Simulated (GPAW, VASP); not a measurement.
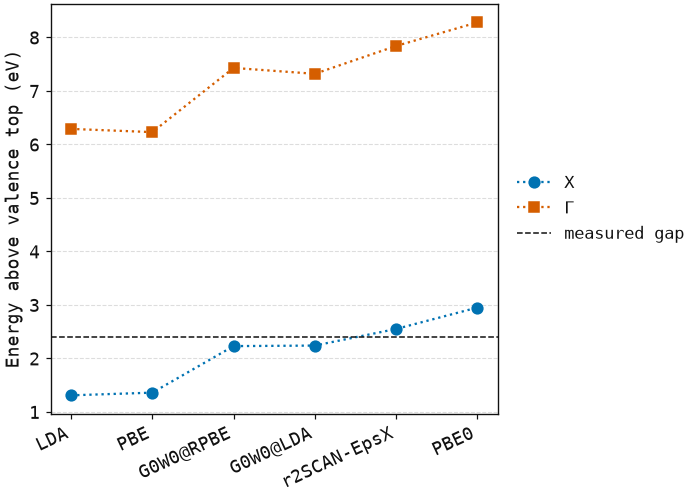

Lowest conduction level at each named k point, counted from the valence-band top at Γ, by several methods on one cell of zincblende SiC, space group F-43m, 2 atoms in the primitive cell; cubic a = 4.358 Å. All runs are without spin-orbit coupling and carry no moments. The dashed line is the measured gap, 2.40 eV (doi:10.1038/s41598-020-64415-4).

**How far does each method lie from the measured gap?**

The misses are −1.09 eV for LDA, −1.04 eV for PBE, −0.17 eV for G0W0@RPBE, −0.16 eV for G0W0@LDA, +0.15 eV for r2SCAN-EpsX and +0.55 eV for PBE0. The measured value also holds zero-point and thermal shifts, which these runs lack.

**How do the methods rank at X?**

From low to high: LDA 1.31, PBE 1.36, G0W0@RPBE 2.23, G0W0@LDA 2.24, r2SCAN-EpsX 2.55, PBE0 2.95 eV. Too close to rank are LDA against PBE (different potentials) and G0W0@RPBE against G0W0@LDA (different programs, potentials, cutoffs and GW settings).

**Do the methods agree on which of these conduction levels is lowest?**

Yes: all put it at X.

```
     method  program  X (eV)  Γ (eV)
        LDA     VASP    1.31    6.29
        PBE     VASP    1.36    6.23
  G0W0@RPBE     GPAW    2.23    7.43
   G0W0@LDA     VASP    2.24    7.32
r2SCAN-EpsX     VASP    2.55    7.84
       PBE0     VASP    2.95    8.28
```

Settings. LDA: VASP PAW LDA potentials, release 64 (Si, C), 10×10×10 k mesh, 520 eV cutoff, Fermi-Dirac smearing of 0.05 eV (VASP). PBE: VASP PAW PBE potentials, release 64 (Si, C), 10×10×10 k mesh, 520 eV cutoff, Gaussian smearing of 0.028 eV (VASP 6.6.1). G0W0@RPBE: RPBE, the program's PAW data sets (release 1.2.1) made for this functional, 6×6×6 k mesh, 650 eV cutoff, Fermi-Dirac smearing of 0.001 eV (GPAW 26.7.0), G0W0 with response cutoff 100 eV, frequency model plasmon pole and response bands 46, extrapolated in the response cutoff. G0W0@LDA: LDA, VASP PAW LDA potentials, release 64 (Si_GW, C_GW), 6×6×6 k mesh, 500 eV cutoff, Gaussian smearing of 0.01 eV (VASP), G0W0 with GW iterations 1, cutoff of the response function 200 eV, frequency points 50 and empty bands 132. r2SCAN-EpsX: a hybrid whose share of exact exchange is set to 1/ε∞, VASP PAW PBE potentials, release 64 (Si, C), 8×8×8 k mesh, 520 eV cutoff, Gaussian smearing of 0.02 eV (VASP). PBE0: VASP PAW PBE potentials, release 64 (Si, C), 8×8×8 k mesh, 520 eV cutoff, Gaussian smearing of 0.02 eV (VASP).

These are six of the 50 methods that were run on this cell. The runs come from different programs and meshes, which adds differences of its own. LDA, GGA and most meta-GGA functionals understate gaps. r2SCAN-EpsX and PBE0: the PAW data sets were made with another functional. r2SCAN-EpsX and PBE0: the k mesh is thin for exact exchange. G0W0@RPBE: the k mesh is coarse. G0W0@RPBE: the quasiparticle gap is taken among the few k points that were corrected. G0W0@RPBE: the long-wavelength limit can be off by a per cent or two. G0W0@LDA: bands, screening cutoff and mesh are small and nothing is extrapolated, so the quasiparticle values aren't converged. The GW runs differ in bands or cutoffs. The GW values that aren't extrapolated fall short of the basis limit.

Wall times: GPAW, 1.7 min on one thread. Between them, the runs used 1 to 4 threads or MPI ranks of various AMD EPYC, Arm Neoverse and Intel Xeon processors. The hosts were shared with other jobs.
